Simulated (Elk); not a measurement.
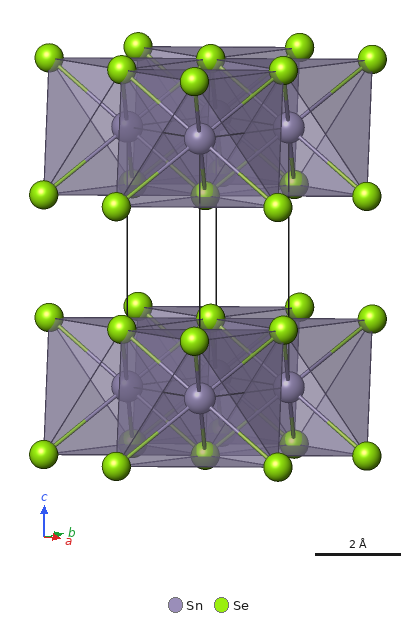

Fig. 1: The input geometry (polyhedral view of the cell of the calculation, seen at an oblique angle; polyhedra are completed across the faces of the cell).

**Run report: SnSe2, density-of-states calculation**

System: SnSe2 (P-3m1, 3 atoms in the cell).
Method: DFT, LDA (Perdew-Wang), all-electron APW+lo, core hole, Dirac cores, scalar-relativistic bands, no spin polarisation (Elk 11.2.3 (patched build)).

The structure derives from an entry of the Crystallography Open Database. It belongs to a series of runs on one base structure; here: hole of 0.5 electron in 3p3/2 of atom 2 (Se).

Input (elk.in)
```
tasks
  0
  10

xctype
  3

rgkmax
  7.0

gmaxvr
  12.0

lmaxapw
  8

lmaxo
  6

lmaxi
  3

nrmtscf
  1.5

nempty
  10

epspot
  1e-06

epsengy
  1e-05

maxscl
  120

lradstp
  4

swidth
  0.001

sppath
  './'

avec
  7.20174626095 0.00000000000 0.00000000000
  -3.60087313047 6.23689521355 0.00000000000
  0.00000000000 0.00000000000 11.59535950070

atoms
  3
  'Sn.in'
  1
  0.000000000000 0.000000000000 0.000000000000   0.000 0.000 0.000
  'Se_h1.in'
  1
  0.333333333000 0.666666667000 0.249000000000   0.000 0.000 0.000
  'Se.in'
  1
  0.666666667000 0.333333333000 0.751000000000   0.000 0.000 0.000

ngridk
  6 6 4

wplot
  150 100 1
  -0.45 0.75
```

Hardware: 1 thread of Intel Xeon (Sapphire Rapids), 64 GiB of memory available, shared host.

Launch command:
```bash
OMP_NUM_THREADS=1 elk
```

Standard output
```
┌─────────────────────────────────┐
│ Elk code version 11.2.3 started │
└─────────────────────────────────┘

┌──────────────────┐
│ Current task : 0 │
└──────────────────┘

Warning(gndstate): core states of species 1 leak from the muffin-tin :   0.1233600334E-03

Warning(gndstate): core states of species 3 leak from the muffin-tin :   0.1140897297E-03

┌───────────────────┐
│ Current task : 10 │
└───────────────────┘

Info(writedos):
 Total density of states written to TDOS.OUT

 Partial density of states written to PDOS_Sss_Aaaaa.OUT
 for all species and atoms

 Spin-quantisation axis :    0.000000000       0.000000000       1.000000000

 Eigenvalues of a random matrix symmetrised with the site
 symmetries in the Yₗₘ basis written to ELMIREP.OUT for all
 species and atoms. Degenerate eigenvalues correspond to
 irreducible representations of each site symmetry group

 Interstitial density of states written to IDOS.OUT

 Fermi energy is at zero in plots

 DOS units are states/Hartree/unit cell

┌──────────────────┐
│ Elk code stopped │
└──────────────────┘
```

INFO.OUT (set-up, first and last loops)
```
┌─────────────────────────┐
│ Elk code version 11.2.3 │
└─────────────────────────┘

All units are atomic (Hartree, Bohr, etc.)

┌─────────────────────────────────────────────────┐
│ Ground-state run starting from atomic densities │
└─────────────────────────────────────────────────┘

Lattice vectors :
   7.201746261       0.000000000       0.000000000
  -3.600873130       6.236895214       0.000000000
   0.000000000       0.000000000       11.59535950

Reciprocal lattice vectors :
  0.8724530245      0.5037109886      -0.000000000
   0.000000000       1.007421977       0.000000000
   0.000000000      -0.000000000      0.5418706774

Unit cell volume      :    520.8233915
Brillouin zone volume :   0.4762655009

Muffin-tin inner radius fraction :   0.1000000000E-01

Nuclei treated as point charges

Species : 1 (Sn)
 parameters loaded from : Sn.in
 name : tin
 nuclear charge    :   -50.00000000
 electronic charge :    50.00000000
 atomic mass :    216395.0922
 muffin-tin radius :    2.500000000
 number of radial points in muffin-tin :    897
 inner part over the whole radius :   0.9926607715E-02
 number on inner part of muffin-tin    :    645
 approximate nuclear radius :   0.8828114845E-04
 number of mesh points to nuclear radius :    337
 atomic positions (lattice), magnetic fields (Cartesian) :
  1 :   0.00000000  0.00000000  0.00000000    0.00000000  0.00000000  0.00000000

Species : 2 (Se_h1)
 parameters loaded from : Se_h1.in
 name : selenium
 nuclear charge    :   -34.00000000
 electronic charge :    34.00000000
 atomic mass :    143935.2749
 muffin-tin radius :    2.300000000
 number of radial points in muffin-tin :    749
 inner part over the whole radius :   0.9503408368E-02
 number on inner part of muffin-tin    :    533
 approximate nuclear radius :   0.7785908700E-04
 number of mesh points to nuclear radius :    271
 atomic positions (lattice), magnetic fields (Cartesian) :
  1 :   0.33333333  0.66666667  0.24900000    0.00000000  0.00000000  0.00000000

Species : 3 (Se)
 parameters loaded from : Se.in
 name : selenium
 nuclear charge    :   -34.00000000
 electronic charge :    34.00000000
 atomic mass :    143935.2749
 muffin-tin radius :    2.300000000
 number of radial points in muffin-tin :    749
 inner part over the whole radius :   0.9503408368E-02
 number on inner part of muffin-tin    :    533
 approximate nuclear radius :   0.7785908700E-04
 number of mesh points to nuclear radius :    271
 atomic positions (lattice), magnetic fields (Cartesian) :
  1 :   0.66666667  0.33333333  0.75100000    0.00000000  0.00000000  0.00000000

Total number of atoms per unit cell :    3
Total muffin-tin volume :    167.3798678
 ratio of muffin-tin to unit cell volume :   0.3213754807

Spin treatment :
 spin-unpolarised

Number of Bravais lattice symmetries :   24
Number of crystal symmetries         :    6
Crystal has no inversion symmetry
Complex Hermitian eigensolver will be used

k-point grid :      6     6     4
k-point offset :    0.000000000       0.000000000       0.000000000
k-point set is reduced with full crystal symmetry group
Total number of k-points :       40

Muffin-tin radius times maximum |G+k| :    7.000000000
 using average radius
Maximum |G+k| for APW functions       :    2.957746479
Maximum (1/2)|G+k|²                   :    4.374132117
Maximum |G| for potential and density :    12.00000000
Constant for pseudocharge density :    8
 order of it for each species :   15  15  15
 order of it for pair densities of each species (exact exchange by exxq0 0: 15) :   11   9   9
Radial integration step length :    4

G-vector grid sizes :     28    28    45
Number of G-vectors :    15243

Maximum angular momentum used for
 APW functions            :    8
 outer part of muffin-tin :    6
 inner part of muffin-tin :    3

Total nuclear charge    :   -118.0000000
Total core charge       :    65.50000000
Total valence charge    :    52.50000000
Total excess charge     :    0.000000000
Total electronic charge :    118.0000000

Effective Wigner radius, rₛ :    1.017591073

Number of empty states         :     30
Total number of valence states :     57
Total number of core states    :     66

Third-order local-orbitals added for an l without core states : T
Total number of local-orbitals :     57

Exchange-correlation functional :      3     0     0
 Perdew-Wang/Ceperley-Alder, Phys. Rev. B 45, 13244 (1992)
 gradient requirement :    0
 local density approximation (LDA)

Smearing type :    3
 Fermi-Dirac
Smearing width :   0.1000000000E-02
Effective electronic temperature (K) :    315.7750248

Mixing type :    3
 Broyden mixing, J. Phys. A: Math. Gen. 17, L317 (1984)

Kohn-Sham potential initialised from atomic data

┌──────────────────────────────┐
│ Self-consistent loop started │
└──────────────────────────────┘

┌─────────────────┐
│ Loop number : 1 │
└─────────────────┘

Energies :
 Fermi                       :     0.96491238717261E-01
 sum of occupied eigenvalues :     -6555.8065238350
 electron kinetic            :      11461.562585349
 core electron kinetic       :      10799.627883551
 Coulomb                     :     -22158.121090652
 Coulomb potential           :     -17572.106505863
 nuclear-nuclear             :     -1097.6154450812
 electron-nuclear            :     -24570.467997671
 Hartree                     :      3509.9623521008
 Madelung                    :     -13372.067837720
 xc potential                :     -445.26260332068
 exchange                    :     -318.35445418060
 correlation                 :     -10.937060042709
 electron entropic           :    -0.23114157819395E-03
 total energy                :     -11025.850250668

Charges :
 core                        :    65.50000000
 valence                     :    52.50000000
 interstitial                :    5.623703239
 muffin-tins (core leakage)
  species : 1 (Sn)
   atom 1                    :    47.80065969     (  0.1282715595E-03)
  species : 2 (Se_h1)
   atom 1                    :    32.21502198     (  0.8479226322E-04)
  species : 3 (Se)
   atom 1                    :    32.36061509     (  0.1154651189E-03)
 total in muffin-tins        :    112.3762968
 total calculated charge     :    117.9989550
 total charge                :    118.0000000
 error                       :   0.1044951627E-02

┌─────────────────┐
│ Loop number : 2 │
└─────────────────┘

Energies :
 Fermi                       :     0.97417250521650E-01
 sum of occupied eigenvalues :     -6555.7234711082
 electron kinetic            :      11461.250407545
 core electron kinetic       :      10799.450376634
 Coulomb                     :     -22158.148560634
 Coulomb potential           :     -17572.079716808
 nuclear-nuclear             :     -1097.6154450812
 electron-nuclear            :     -24570.548109940
 Hartree                     :      3510.0149943872
 Madelung                    :     -13372.108702230
 xc potential                :     -444.89416184514
 exchange                    :     -318.35516635681
 correlation                 :     -10.937058986872
 electron entropic           :    -0.23010625937873E-03
 total energy                :     -11026.190608539

Charges :
 core                        :    65.50000000
 valence                     :    52.50000000
 interstitial                :    5.624991029
 muffin-tins (core leakage)
  species : 1 (Sn)
   atom 1                    :    47.80387756     (  0.1281723068E-03)
  species : 2 (Se_h1)
   atom 1                    :    32.21482139     (  0.8478737755E-04)
  species : 3 (Se)
   atom 1                    :    32.35631002     (  0.1154828361E-03)
 total in muffin-tins        :    112.3750090
 total calculated charge     :    117.9989554
 total charge                :    118.0000000
 error                       :   0.1044580168E-02

RMS change in Kohn-Sham potential (target) :   0.8888264684E-01 (  0.1000000000E-05)
Absolute change in total energy (target)   :   0.3403578711     (  0.1000000000E-04)

[... loops left out ...]

┌──────────────────┐
│ Loop number : 15 │
└──────────────────┘

Energies :
 Fermi                       :     0.20403259642284
 sum of occupied eigenvalues :     -6544.4048393710
 electron kinetic            :      11463.550353091
 core electron kinetic       :      10800.198858445
 Coulomb                     :     -22159.459882937
 Coulomb potential           :     -17571.456027592
 nuclear-nuclear             :     -1097.6154450812
 electron-nuclear            :     -24573.729151108
 Hartree                     :      3511.8847132524
 Madelung                    :     -13373.731869141
 xc potential                :     -436.49916487031
 exchange                    :     -318.39105824654
 correlation                 :     -10.936890404381
 electron entropic           :    -0.18992733084378E-03
 total energy                :     -11025.237668424

Charges :
 core                        :    65.50000000
 valence                     :    52.50000000
 interstitial                :    5.697110665
 muffin-tins (core leakage)
  species : 1 (Sn)
   atom 1                    :    47.93663756     (  0.1233600320E-03)
  species : 2 (Se_h1)
   atom 1                    :    32.16907367     (  0.8375538782E-04)
  species : 3 (Se)
   atom 1                    :    32.19717811     (  0.1140897351E-03)
 total in muffin-tins        :    112.3028893
 total calculated charge     :    117.9989973
 total charge                :    118.0000000
 error                       :   0.1002664351E-02

RMS change in Kohn-Sham potential (target) :   0.3555043562E-07 (  0.1000000000E-05)
Absolute change in total energy (target)   :   0.8151388101E-05 (  0.1000000000E-04)

Convergence targets achieved

┌──────────────────┐
│ Loop number : 16 │
└──────────────────┘

Energies :
 Fermi                       :     0.20403258170326
 sum of occupied eigenvalues :     -6544.4048411845
 electron kinetic            :      11463.550353114
 core electron kinetic       :      10800.198858773
 Coulomb                     :     -22159.459882004
 Coulomb potential           :     -17571.456027042
 nuclear-nuclear             :     -1097.6154450812
 electron-nuclear            :     -24573.729150024
 Hartree                     :      3511.8847131011
 Madelung                    :     -13373.731868484
 xc potential                :     -436.49916725720
 exchange                    :     -318.39105825277
 correlation                 :     -10.936890405419
 electron entropic           :    -0.18992740065672E-03
 total energy                :     -11025.237667476

Charges :
 core                        :    65.50000000
 valence                     :    52.50000000
 interstitial                :    5.697110647
 muffin-tins (core leakage)
  species : 1 (Sn)
   atom 1                    :    47.93663760     (  0.1233600334E-03)
  species : 2 (Se_h1)
   atom 1                    :    32.16907365     (  0.8375538726E-04)
  species : 3 (Se)
   atom 1                    :    32.19717810     (  0.1140897297E-03)
 total in muffin-tins        :    112.3028894
 total calculated charge     :    117.9989973
 total charge                :    118.0000000
 error                       :   0.1002664331E-02

┌──────────────────────────────┐
│ Self-consistent loop stopped │
└──────────────────────────────┘

Warning : core states of species 1 leak from the muffin-tin :   0.1233600334E-03

Warning : core states of species 3 leak from the muffin-tin :   0.1140897297E-03

Wrote STATE.OUT
```

File EVALCORE.OUT
```
Species :    1 (Sn), atom :    1
 n =  1, l =  0, k =  1 :   -1063.981627
 n =  2, l =  0, k =  1 :   -160.3239986
 n =  2, l =  1, k =  1 :   -149.8180045
 n =  2, l =  1, k =  2 :   -141.3538028
 n =  3, l =  0, k =  1 :   -30.64354016
 n =  3, l =  1, k =  1 :   -26.36909438
 n =  3, l =  1, k =  2 :   -24.82371123
 n =  3, l =  2, k =  2 :   -17.23955133
 n =  3, l =  2, k =  3 :   -16.92016348
 n =  4, l =  0, k =  1 :   -4.564389247

Species :    2 (Se_h1), atom :    1
 n =  1, l =  0, k =  1 :   -458.5901586
 n =  2, l =  0, k =  1 :   -58.85447944
 n =  2, l =  1, k =  1 :   -52.85117351
 n =  2, l =  1, k =  2 :   -51.31834006
 n =  3, l =  0, k =  1 :   -7.659119276
 n =  3, l =  1, k =  1 :   -5.600562722
 n =  3, l =  1, k =  2 :   -5.381851097

Species :    3 (Se), atom :    1
 n =  1, l =  0, k =  1 :   -458.2134794
 n =  2, l =  0, k =  1 :   -58.54343557
 n =  2, l =  1, k =  1 :   -52.53098567
 n =  2, l =  1, k =  2 :   -50.99936891
 n =  3, l =  0, k =  1 :   -7.410050091
 n =  3, l =  1, k =  1 :   -5.353653811
 n =  3, l =  1, k =  2 :   -5.137459444
```

File LINENGY.OUT
```
Species : 1 (Sn), atom : 1
 APW functions :
  l = 0, energy derivative = 0 :   0.1500000000
  l = 1, energy derivative = 0 :   0.1500000000
  l = 2, energy derivative = 0 :   0.1500000000
  l = 3, energy derivative = 0 :   0.1500000000
  l = 4, energy derivative = 0 :   0.1500000000
  l = 5, energy derivative = 0 :   0.1500000000
  l = 6, energy derivative = 0 :   0.1500000000
  l = 7, energy derivative = 0 :   0.1500000000
  l = 8, energy derivative = 0 :   0.1500000000
 local-orbital functions :
  l.o. = 1, l = 0, energy derivative = 0 :   0.1500000000
  l.o. = 1, l = 0, energy derivative = 1 :   0.1500000000
  l.o. = 2, l = 1, energy derivative = 0 :   0.1500000000
  l.o. = 2, l = 1, energy derivative = 1 :   0.1500000000
  l.o. = 3, l = 2, energy derivative = 0 :   0.1500000000
  l.o. = 3, l = 2, energy derivative = 1 :   0.1500000000
  l.o. = 4, l = 1, energy derivative = 0 :   0.1500000000
  l.o. = 4, l = 1, energy derivative = 0 :   -2.944454654
  l.o. = 5, l = 2, energy derivative = 0 :   0.1500000000
  l.o. = 5, l = 2, energy derivative = 0 :  -0.6063845917

Species : 2 (Se_h1), atom : 1
 APW functions :
  l = 0, energy derivative = 0 :   0.1500000000
  l = 1, energy derivative = 0 :   0.1500000000
  l = 2, energy derivative = 0 :   0.1500000000
  l = 3, energy derivative = 0 :   0.1500000000
  l = 4, energy derivative = 0 :   0.1500000000
  l = 5, energy derivative = 0 :   0.1500000000
  l = 6, energy derivative = 0 :   0.1500000000
  l = 7, energy derivative = 0 :   0.1500000000
  l = 8, energy derivative = 0 :   0.1500000000
 local-orbital functions :
  l.o. = 1, l = 0, energy derivative = 0 :   0.1500000000
  l.o. = 1, l = 0, energy derivative = 1 :   0.1500000000
  l.o. = 2, l = 1, energy derivative = 0 :   0.1500000000
  l.o. = 2, l = 1, energy derivative = 1 :   0.1500000000
  l.o. = 3, l = 2, energy derivative = 0 :   0.1500000000
  l.o. = 3, l = 2, energy derivative = 1 :   0.1500000000
  l.o. = 4, l = 2, energy derivative = 0 :   0.1500000000
  l.o. = 4, l = 2, energy derivative = 0 :   -1.793337542
  l.o. = 5, l = 0, energy derivative = 0 :   0.1500000000
  l.o. = 5, l = 0, energy derivative = 0 :  -0.1729410493
  l.o. = 6, l = 2, energy derivative = 0 :   0.1500000000
  l.o. = 6, l = 2, energy derivative = 1 :   0.1500000000
  l.o. = 6, l = 2, energy derivative = 2 :   0.1500000000

Species : 3 (Se), atom : 1
 APW functions :
  l = 0, energy derivative = 0 :   0.1500000000
  l = 1, energy derivative = 0 :   0.1500000000
  l = 2, energy derivative = 0 :   0.1500000000
  l = 3, energy derivative = 0 :   0.1500000000
  l = 4, energy derivative = 0 :   0.1500000000
  l = 5, energy derivative = 0 :   0.1500000000
  l = 6, energy derivative = 0 :   0.1500000000
  l = 7, energy derivative = 0 :   0.1500000000
  l = 8, energy derivative = 0 :   0.1500000000
 local-orbital functions :
  l.o. = 1, l = 0, energy derivative = 0 :   0.1500000000
  l.o. = 1, l = 0, energy derivative = 1 :   0.1500000000
  l.o. = 2, l = 1, energy derivative = 0 :   0.1500000000
  l.o. = 2, l = 1, energy derivative = 1 :   0.1500000000
  l.o. = 3, l = 2, energy derivative = 0 :   0.1500000000
  l.o. = 3, l = 2, energy derivative = 1 :   0.1500000000
  l.o. = 4, l = 2, energy derivative = 0 :   0.1500000000
  l.o. = 4, l = 2, energy derivative = 0 :   -1.559434170
  l.o. = 5, l = 0, energy derivative = 0 :   0.1500000000
  l.o. = 5, l = 0, energy derivative = 0 :  -0.9492384943E-01
  l.o. = 6, l = 2, energy derivative = 0 :   0.1500000000
  l.o. = 6, l = 2, energy derivative = 1 :   0.1500000000
  l.o. = 6, l = 2, energy derivative = 2 :   0.1500000000
```

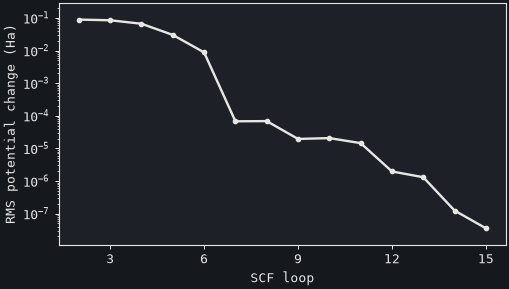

Fig. 2: Convergence of the self-consistent field: RMS potential change against the SCF loop. The residual falls almost steadily, with no more than small rises.

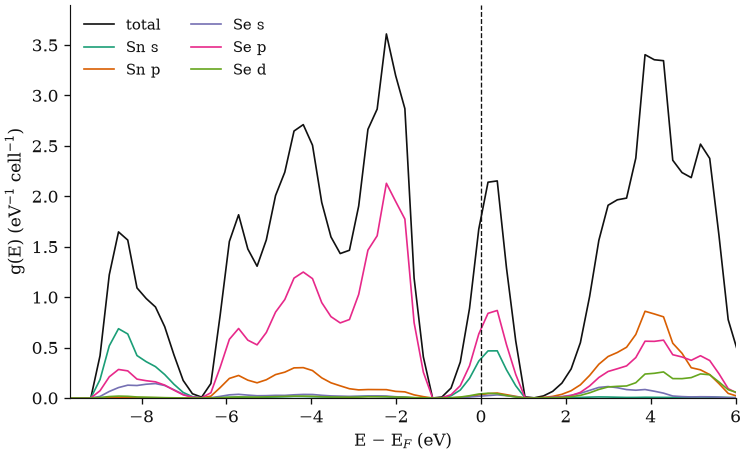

Fig. 3: Density of states (resolved by atom and angular momentum inside the muffin-tin spheres), with energies from the Fermi level.

Summary

| quantity | value |
| --- | --- |
| outcome | converged |
| space group (tolerance 0.01 Å) | P-3m1 (164) |
| total energy | −11025.237667 hartree |
| Fermi energy | 0.204033 hartree |
| wall time | 41 s |
| peak memory | 0.08 GiB |

Remarks

Warnings of the run: core states of species 1 leak from the muffin-tin; core states of species 3 leak from the muffin-tin.
